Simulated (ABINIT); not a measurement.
## Geometry relaxation, with input and output: Al2Cu (part 1 of 3)

The run: geometry relaxation of Al2Cu (P4/mmm, 3 atoms in the cell). Method and program: Kohn-Sham DFT of a periodic cell, LDA, JTH PAW LDA v2.0, no spin polarisation (ABINIT 10.8.3).

The structure derives from a Materials Project entry.

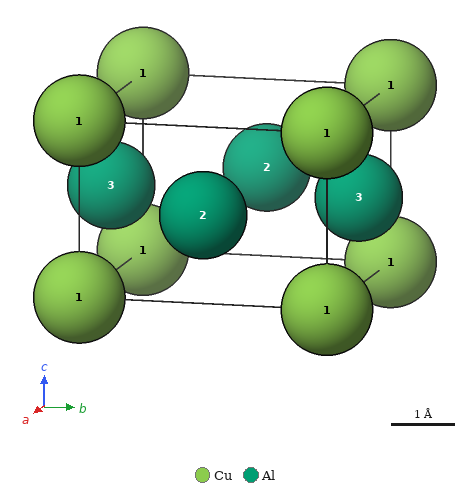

*The input geometry (spheres-only view of the cell of the calculation, seen slightly off an axis; atoms are numbered from 1 in the order of the input). An atom can appear more than once, as a periodic image.*

**Results in brief**

| quantity | value |
| --- | --- |
| outcome | converged |
| space group (tolerance 0.01 Å) | P4/mmm (123) |
| electrons treated | 25 |
| free energy | −5506.8173 eV |
| Fermi energy | 8.202 eV |
| gap on the k-point mesh | none (metallic) |
| pressure | 0.00 GPa |
| final volume | 46.06 Å³ |
| largest force (length of the vector) at the end | under 0.001 eV/Å |
| final cell | a = 4.042 Å, b = 4.042 Å, c = 2.819 Å, α = 90.00°, β = 90.00°, γ = 90.00° |
| hardware | 1 thread of Arm Neoverse V2, 24 GiB of memory available, shared host |
| wall time | 5.8 min |
| peak memory | 0.16 GiB |

**Input file**
```
# Pseudopotentials
pp_dirpath "./"
pseudos "Cu.LDA_PW-JTH.xml, Al.LDA_PW-JTH.xml"

# Structure
acell 4.105182 4.105182 2.891313 Angstrom
rprim
     1.0000000000     0.0000000000     0.0000000000
     0.0000000000     1.0000000000     0.0000000000
     0.0000000000     0.0000000000     1.0000000000
ntypat 2
znucl 29 13
natom 3
typat 1 2 2
xcart
     0.0000000000     0.0000000000     0.0000000000
     0.0000000000     3.8788348359     2.7318948553
     3.8788348359     0.0000000000     2.7318948553
chkprim 0
chksymtnons 0
tolsym 1.0e-6

# Plane-wave basis
ecut 26.0
pawecutdg 48.0

# k points
kptopt 1
ngkpt 7 7 9
nshiftk 1
shiftk 0.0 0.0 0.0

# Exchange and correlation
ixc 7

# Bands and occupations
nband 17
occopt 3
tsmear 0.05 eV

# SCF cycle
nstep 100
tolvrs 1.0e-9

# Output
iomode 3
prtwf 0
prtden 0
prteig 0
prtebands 0
enunit 1

# Relaxation
ionmov 22
ntime 60
tolmxf 0.0002
optcell 2
dilatmx 1.08
ecutsm 0.5
```

Command:
```bash
abinit run.abi > log 2>&1
```

**The program's output**
```
.Version 10.8.3 of ABINIT
 Symmetries : space group P4/m m m (#123); Bravais tP (primitive tetrag.)
================================================================================
 Values of the parameters that define the memory need of the present run
     intxc =       0    ionmov =      22      iscf =      17    lmnmax =      18
     lnmax =       6     mgfft =      40  mpssoang =       3    mqgrid =    3001
     natom =       3  nloc_mem =       2    nspden =       1   nspinor =       1
    nsppol =       1      nsym =      16    n1xccc =       1    ntypat =       2
    occopt =       3   xclevel =       1
       mpw =        2638          nfft =       48000          nkpt =          50
 PAW method is used; the additional fine FFT grid is defined by:
   mgfftf=        54    nfftf =    116640
================================================================================
================================================================================

--------------------------------------------------------------------------------
------------- Echo of variables that govern the present computation ------------
--------------------------------------------------------------------------------
 -outvars: echo values of preprocessed input variables --------
            acell      7.7576696770E+00  7.7576696770E+00  5.4637897143E+00 Bohr
              amu      6.35460000E+01  2.69815390E+01
          chkprim           0
      chksymtnons           0
          dilatmx      1.08000000E+00
             ecut      2.60000000E+01 Hartree
           ecutsm      5.00000000E-01 Hartree
           enunit           1
           ionmov          22
              ixc           7
         kptrlatt        7    0    0      0    7    0      0    0    9
          kptrlen      4.91741074E+01
            natom           3
            nband          17
            ngfft          40      40      30
          ngfftdg          54      54      40
             nkpt          50
            nstep         100
             nsym          16
            ntime          60
           ntypat           2
           occopt           3
          optcell           2
        pawecutdg      4.80000000E+01 Hartree
           prtden           0
        prtebands           0
           prteig           0
            prtwf           0
          spgroup         123
           tolmxf      2.00000000E-04
           tolsym      1.00000000E-06
           tolvrs      1.00000000E-09
           tsmear      1.83746611E-03 Hartree
            typat      1  2  2
           useylm           1
           xangst      0.0000000000E+00  0.0000000000E+00  0.0000000000E+00
                       0.0000000000E+00  2.0525910000E+00  1.4456565000E+00
                       2.0525910000E+00  0.0000000000E+00  1.4456565000E+00
            xcart      0.0000000000E+00  0.0000000000E+00  0.0000000000E+00
                       0.0000000000E+00  3.8788348385E+00  2.7318948571E+00
                       3.8788348385E+00  0.0000000000E+00  2.7318948571E+00
             xred      0.0000000000E+00  0.0000000000E+00  0.0000000000E+00
                       0.0000000000E+00  5.0000000000E-01  5.0000000000E-01
                       5.0000000000E-01  0.0000000000E+00  5.0000000000E-01
            znucl       29.00000   13.00000

================================================================================

 chkinp: Checking input parameters for consistency.

================================================================================
== DATASET  1 ==================================================================

--- !DatasetInfo
iteration_state: {dtset: 1, }
dimensions: {natom: 3, nkpt: 50, mband: 17, nsppol: 1, nspinor: 1, nspden: 1, mpw: 2638, }
cutoff_energies: {ecut:  26.0, pawecutdg:  48.0, }
electrons: {nelect:   2.50000000E+01, charge:   0.00000000E+00, occopt:   3.00000000E+00, tsmear:   1.83746611E-03, }
meta: {optdriver: 0, ionmov: 22, optcell: 2, iscf: 17, paral_kgb: 0, }
...

 Exchange-correlation functional for the present dataset will be:
  LDA: Perdew-Wang 92 LSD fit to Ceperley-Alder data - ixc=7
  J.P.Perdew and Y.Wang, PRB 45, 13244 (1992)

 Real(R)+Recip(G) space primitive vectors, cartesian coordinates (Bohr,Bohr^-1):
 R(1)=  7.7576697  0.0000000  0.0000000  G(1)=  0.1289047  0.0000000  0.0000000
 R(2)=  0.0000000  7.7576697  0.0000000  G(2)=  0.0000000  0.1289047  0.0000000
 R(3)=  0.0000000  0.0000000  5.4637897  G(3)=  0.0000000  0.0000000  0.1830231
 Unit cell volume ucvol=  3.2881873E+02 bohr^3
 Angles (23,13,12)=  9.00000000E+01  9.00000000E+01  9.00000000E+01 degrees

 Coarse grid specifications (used for wave-functions):

 getcut: wavevector=  0.0000  0.0000  0.0000  ngfft=  40  40  30
         ecut(hartree)=     30.326   => boxcut(ratio)=   2.07995

 Fine grid specifications (used for densities):

 getcut: wavevector=  0.0000  0.0000  0.0000  ngfft=  54  54  40
         ecut(hartree)=     55.987   => boxcut(ratio)=   2.06658

--- Pseudopotential description ------------------------------------------------
- pspini: atom type   1  psp file is ./Cu.LDA_PW-JTH.xml
 Pseudopotential format is: paw10
 basis_size (lnmax)=  6 (lmn_size= 18), orbitals=   0   0   1   1   2   2
 Spheres core radius: rc_sph= 2.00090475
 Shapefunction is SIN type: shapef(r)=[sin(pi*r/rshp)/(pi*r/rshp)]**2
 Radius for shape functions =  1.80603571
 Compensation charge density is not taken into account in XC energy/potential

- pspini: atom type   2  psp file is ./Al.LDA_PW-JTH.xml
 Pseudopotential format is: paw10
 basis_size (lnmax)=  4 (lmn_size=  8), orbitals=   0   0   1   1
 Spheres core radius: rc_sph= 1.90363307
 Shapefunction is SIN type: shapef(r)=[sin(pi*r/rshp)/(pi*r/rshp)]**2
 Radius for shape functions =  1.60786206
 Compensation charge density is not taken into account in XC energy/potential

   6.78579026E+02                                ecore*ucvol(ha*bohr**3)
--------------------------------------------------------------------------------

================================================================================

=== [ionmov=22] Limited-memory Broyden-Fletcher-Goldfarb-Shanno method
================================================================================

--- Iteration: ( 1/60) Internal Cycle: (1/1)
--------------------------------------------------------------------------------

---SELF-CONSISTENT-FIELD CONVERGENCE--------------------------------------------

--- !BeginCycle
iteration_state: {dtset: 1, itime: 1, icycle: 1, }
solver: {iscf: 17, nstep: 100, nline: 4, wfoptalg: 10, }
tolerances: {tolvrs: 1.00E-09, }
...

     iter   Etot(hartree)      deltaE(h)  residm     nres2
 ETOT  1  -198.82845683829    -1.988E+02 3.702E+01 2.606E+01
 ETOT  2  -202.40420003587    -3.576E+00 1.149E-01 7.998E+00
 ETOT  3  -202.38086603101     2.333E-02 6.576E-02 4.148E+00
 ETOT  4  -202.38218873457    -1.323E-03 3.199E-02 2.784E+00
 ETOT  5  -202.37485095546     7.338E-03 4.817E-03 6.429E-01
 ETOT  6  -202.37051931841     4.332E-03 3.065E-03 1.493E-01
 ETOT  7  -202.37046361913     5.570E-05 9.672E-04 7.887E-02
 ETOT  8  -202.37018082289     2.828E-04 9.433E-04 2.758E-02
 ETOT  9  -202.37012132448     5.950E-05 3.621E-04 1.158E-02
 ETOT 10  -202.37008339552     3.793E-05 3.100E-04 2.343E-03
 ETOT 11  -202.37007694574     6.450E-06 1.140E-04 7.336E-04
 ETOT 12  -202.37007385836     3.087E-06 9.344E-05 2.771E-06
 ETOT 13  -202.37007390517    -4.681E-08 3.298E-05 1.543E-07
 ETOT 14  -202.37007390567    -5.012E-10 2.675E-05 1.012E-07
 ETOT 15  -202.37007390664    -9.747E-10 9.377E-06 4.970E-07
 ETOT 16  -202.37007390567     9.719E-10 7.634E-06 2.963E-08
 ETOT 17  -202.37007390561     6.185E-11 3.613E-06 1.181E-09
 ETOT 18  -202.37007390561    -2.842E-13 3.251E-06 4.554E-11

 At SCF step   18       nres2   =  4.55E-11 < tolvrs=  1.00E-09 =>converged.

 Cartesian components of stress tensor (hartree/bohr^3)
  sigma(1 1)=  1.61392155E-04  sigma(3 2)=  0.00000000E+00
  sigma(2 2)=  1.61392155E-04  sigma(3 1)=  0.00000000E+00
  sigma(3 3)=  2.05875257E-04  sigma(2 1)=  0.00000000E+00

--- !ResultsGS
iteration_state: {dtset: 1, itime: 1, icycle: 1, }
comment   : Summary of ground state results
lattice_vectors:
- [  7.7576697,   0.0000000,   0.0000000, ]
- [  0.0000000,   7.7576697,   0.0000000, ]
- [  0.0000000,   0.0000000,   5.4637897, ]
lattice_lengths: [   7.75767,    7.75767,    5.46379, ]
lattice_angles: [ 90.000,  90.000,  90.000, ] # degrees, (23, 13, 12)
lattice_volume:   3.2881873E+02
convergence: {deltae: -2.842E-13, res2:  4.554E-11, residm:  3.251E-06, diffor: null, }
etotal    :  -2.02370074E+02
entropy   :   0.00000000E+00
fermie    :   2.78481081E-01
cartesian_stress_tensor: # hartree/bohr^3
- [  1.61392155E-04,   0.00000000E+00,   0.00000000E+00, ]
- [  0.00000000E+00,   1.61392155E-04,   0.00000000E+00, ]
- [  0.00000000E+00,   0.00000000E+00,   2.05875257E-04, ]
pressure_GPa:  -5.1846E+00
xred      :
- [  0.0000E+00,   0.0000E+00,   0.0000E+00, Cu]
- [  0.0000E+00,   5.0000E-01,   5.0000E-01, Al]
- [  5.0000E-01,   0.0000E+00,   5.0000E-01, Al]
cartesian_forces: # hartree/bohr
- [ -0.00000000E+00,  -0.00000000E+00,  -0.00000000E+00, ]
- [ -0.00000000E+00,  -0.00000000E+00,  -0.00000000E+00, ]
- [ -0.00000000E+00,  -0.00000000E+00,  -0.00000000E+00, ]
force_length_stats: {min:   0.00000000E+00, max:   0.00000000E+00, mean:   0.00000000E+00, }
...

 Integrated electronic density in atomic spheres:
 ------------------------------------------------
 Atom  Sphere_radius  Integrated_density
    1        2.00090         17.43916977
    2        1.90363          0.75238563
    3        1.90363          0.75238563

---OUTPUT-----------------------------------------------------------------------

 Cartesian coordinates (xcart) [bohr]
  0.00000000000000E+00  0.00000000000000E+00  0.00000000000000E+00
  0.00000000000000E+00  3.87883483850318E+00  2.73189485713840E+00
  3.87883483850318E+00  0.00000000000000E+00  2.73189485713840E+00
 Reduced coordinates (xred)
  0.00000000000000E+00  0.00000000000000E+00  0.00000000000000E+00
  0.00000000000000E+00  5.00000000000000E-01  5.00000000000000E-01
  5.00000000000000E-01  0.00000000000000E+00  5.00000000000000E-01
 Cartesian forces (fcart) [Ha/bohr]; max,rms= 0.00000E+00 0.00000E+00 (free atoms)
 -0.00000000000000E+00 -0.00000000000000E+00 -0.00000000000000E+00
 -0.00000000000000E+00 -0.00000000000000E+00 -0.00000000000000E+00
 -0.00000000000000E+00 -0.00000000000000E+00 -0.00000000000000E+00
 Gradient of E wrt nuclear positions in reduced coordinates (gred)
  0.00000000000000E+00  0.00000000000000E+00  0.00000000000000E+00
  0.00000000000000E+00  0.00000000000000E+00  0.00000000000000E+00
  0.00000000000000E+00  0.00000000000000E+00  0.00000000000000E+00
 Scale of Primitive Cell (acell) [bohr]
  7.75766967700636E+00  7.75766967700636E+00  5.46378971427681E+00
 Real space primitive translations (rprimd) [bohr]
  7.75766967700636E+00  0.00000000000000E+00  0.00000000000000E+00
  0.00000000000000E+00  7.75766967700636E+00  0.00000000000000E+00
  0.00000000000000E+00  0.00000000000000E+00  5.46378971427681E+00
 Unitary Cell Volume (ucvol) [Bohr^3]=  3.28818726401676E+02
 Angles (23,13,12)= [degrees]
  9.00000000000000E+01  9.00000000000000E+01  9.00000000000000E+01
 Lengths [Bohr]
  7.75766967700636E+00  7.75766967700636E+00  5.46378971427681E+00
 Stress tensor in cartesian coordinates (strten) [Ha/bohr^3]
  1.61392154520603E-04  0.00000000000000E+00  0.00000000000000E+00
  0.00000000000000E+00  1.61392154520606E-04  0.00000000000000E+00
  0.00000000000000E+00  0.00000000000000E+00  2.05875257081554E-04
 Total energy (etotal) [Ha]= -2.02370073905612E+02

--- Iteration: ( 2/60) Internal Cycle: (1/1)
--------------------------------------------------------------------------------

---SELF-CONSISTENT-FIELD CONVERGENCE--------------------------------------------

--- !BeginCycle
iteration_state: {dtset: 1, itime: 2, icycle: 1, }
solver: {iscf: 17, nstep: 100, nline: 4, wfoptalg: 10, }
tolerances: {tolvrs: 1.00E-09, }
...

     iter   Etot(hartree)      deltaE(h)  residm     nres2
 ETOT  1  -202.41000306759    -2.024E+02 6.958E+02 1.347E+01
 ETOT  2  -202.49615216363    -8.615E-02 5.330E+00 9.716E+01
 ETOT  3  -202.36342616456     1.327E-01 1.095E+00 6.109E-01
 ETOT  4  -202.37191726146    -8.491E-03 2.792E-02 2.962E-01
 ETOT  5  -202.37136635357     5.509E-04 1.858E-03 1.285E-01
 ETOT  6  -202.37091188745     4.545E-04 1.055E-04 1.180E-02
 ETOT  7  -202.37088775782     2.413E-05 3.851E-04 7.719E-04
 ETOT  8  -202.37088676087     9.969E-07 1.467E-05 1.041E-04
 ETOT  9  -202.37088689955    -1.387E-07 9.098E-05 6.381E-06
 ETOT 10  -202.37088688234     1.722E-08 9.003E-06 3.300E-07
 ETOT 11  -202.37088688326    -9.164E-10 2.720E-05 8.008E-08
 ETOT 12  -202.37088688307     1.882E-10 4.110E-06 1.993E-08
 ETOT 13  -202.37088688303     3.865E-11 1.630E-05 3.595E-09
 ETOT 14  -202.37088688302     7.361E-12 2.604E-06 1.291E-11

 At SCF step   14       nres2   =  1.29E-11 < tolvrs=  1.00E-09 =>converged.

 Cartesian components of stress tensor (hartree/bohr^3)
  sigma(1 1)=  1.18656128E-04  sigma(3 2)=  0.00000000E+00
  sigma(2 2)=  1.18656128E-04  sigma(3 1)=  0.00000000E+00
  sigma(3 3)=  1.57734581E-04  sigma(2 1)=  0.00000000E+00
```
